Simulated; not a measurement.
# Mn: what the fields show

```
Mn
1.0
     0.00000    0.00000   -3.08100
     3.08100   -3.08100    0.00000
    -3.08100   -3.08100    0.00000
Mn
4
Direct
  0.50000 0.50000 0.00000
  0.00000 0.00000 0.00000
  0.50000 0.00000 0.50000
  0.00000 0.50000 0.50000
```

Space group Im-3m; computed pressure about −17 GPa in this cell; spin-polarised.

Computed with an electronic-structure code, DFT, PBE, PAW, plane waves, scalar-relativistic.

Core electrons are frozen (PAW), and the valence fields are smoothed inside the atomic spheres.

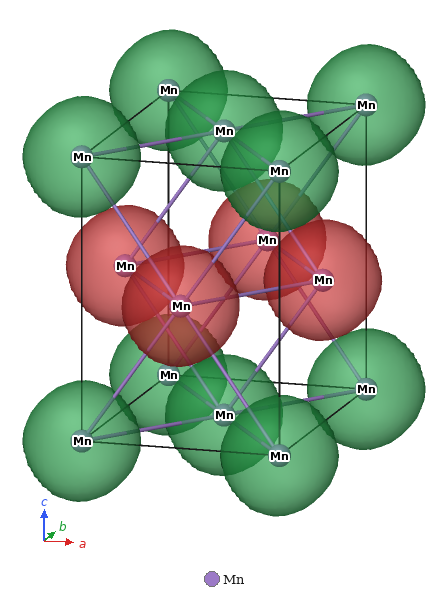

Figure 1. Isosurfaces of the spin density (up minus down) at +0.2 (green) and −0.2 e/Å³ (red), seen at an oblique angle. Sticks mark near contacts.

Question: Which atoms carry the moments, and with what signs?

Answer: The spin density sits on Mn: +2.9 μB (×2) and −2.9 μB (×2) in one cell of 4 atoms: antiferromagnetic in this solution, which needn't be the ground state, with some nearest magnetic neighbours parallel and some opposed. The cell of the calculation (2 atoms) carries 0.0 μB of net spin moment.

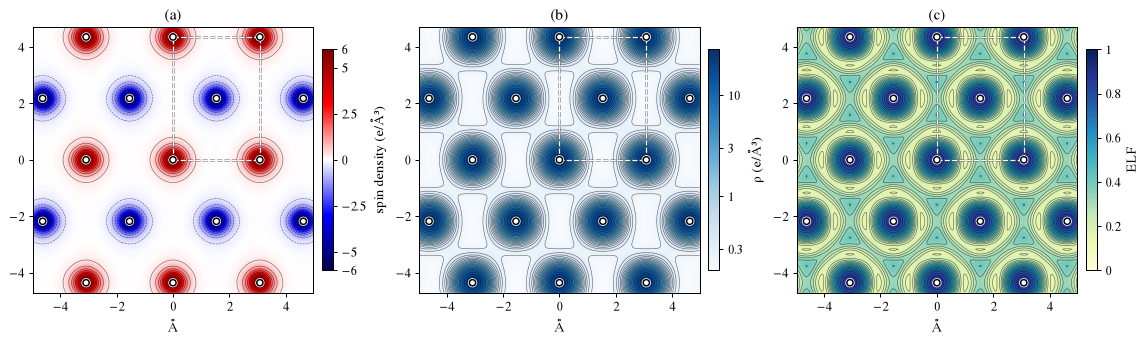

Figure 2. (a) spin density; (b) valence charge density (pseudo); (c) electron localisation function on the (010) plane of the cell of the magnetic structure. Circles mark the nuclei in the plane (Mn).

Question: What does the map show?

Answer:
- The plane passes through Mn nuclei.
- Mn–Mn (2.67 Å): ρ at the midpoint is about 0.26 e/Å³; the ELF is about 0.30 at the midpoint.
- Between the atoms the lowest density in this plane is 0.18 e/Å³.
- The features right at Mn lie inside the PAW spheres, where the map follows smoothed inner orbitals and isn't to be read closely.

Question: Does the calculation give a band gap?

Answer: It has no gap at the Fermi level in this calculation.

Timing: the run behind this (2 atoms in its input) needed 8.4 s of wall time on 2 threads of Intel Xeon Platinum 8375C (Ice Lake), with a peak memory of 0.61 GiB. The command was `dft run input.yaml --threads 2 --pin off --max-ram 5120MiB --backend cpu --events-out ev --progress --plain --runs-dir out`. The host was shared, so the time is rough. The program was a development build.
